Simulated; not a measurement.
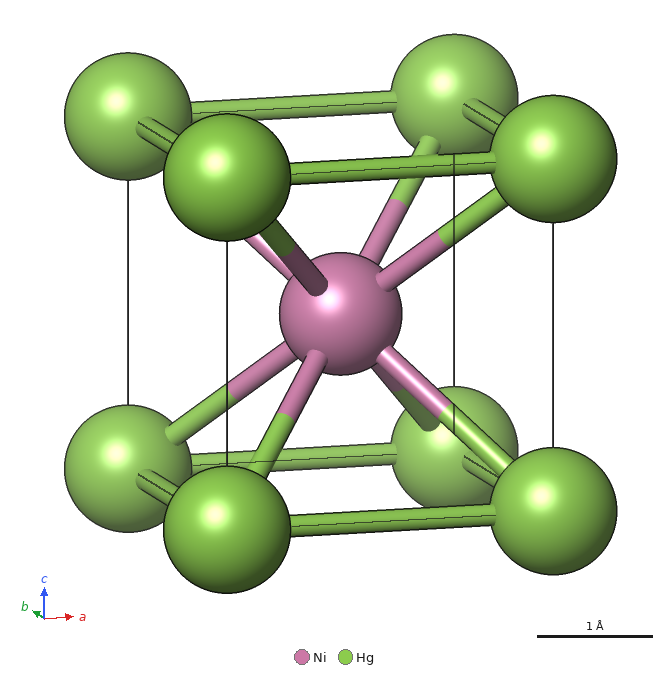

The figure gives a ball-and-stick picture of the atoms, viewed slightly off an axis. The wireframe shows the conventional unit cell.

Cell constants: a = 2.985 Å, b = 2.985 Å, c = 3.140 Å, α = 90.00°, β = 90.00°, γ = 90.00°.

Contacts drawn as bonds: Hg–Hg up to 3.01 Å, Hg–Ni up to 2.95 Å, Ni–Ni up to 3.01 Å (cut-off distances).

### What composition does the cell have?

NiHg. The cell holds 1 Ni, 1 Hg, counting shared atoms by their share.

### Determine the space group.

P4/mmm (No. 123), with Ni on 1d and Hg on 1a.

Origin of the cell: a structure as deposited in the Crystallography Open Database. Earlier steps of the study, as a rule a relaxation of our own, may have changed the cell and positions, so they can lie some per cent off the listed ones. A calculation with the program used it as input.

At this level of theory the run's own cell isn't at rest (compressed, at 18 GPa), so its distances can differ from those at equilibrium, the more so the softer the solid.

Time and hardware: the PBE single point behind this (2 atoms in its input) took 13 s on 4 threads of Intel Xeon at 2.5 GHz (Skylake/Cascade Lake), with a peak memory of 0.53 GiB. The host was shared, and the program was a development build.
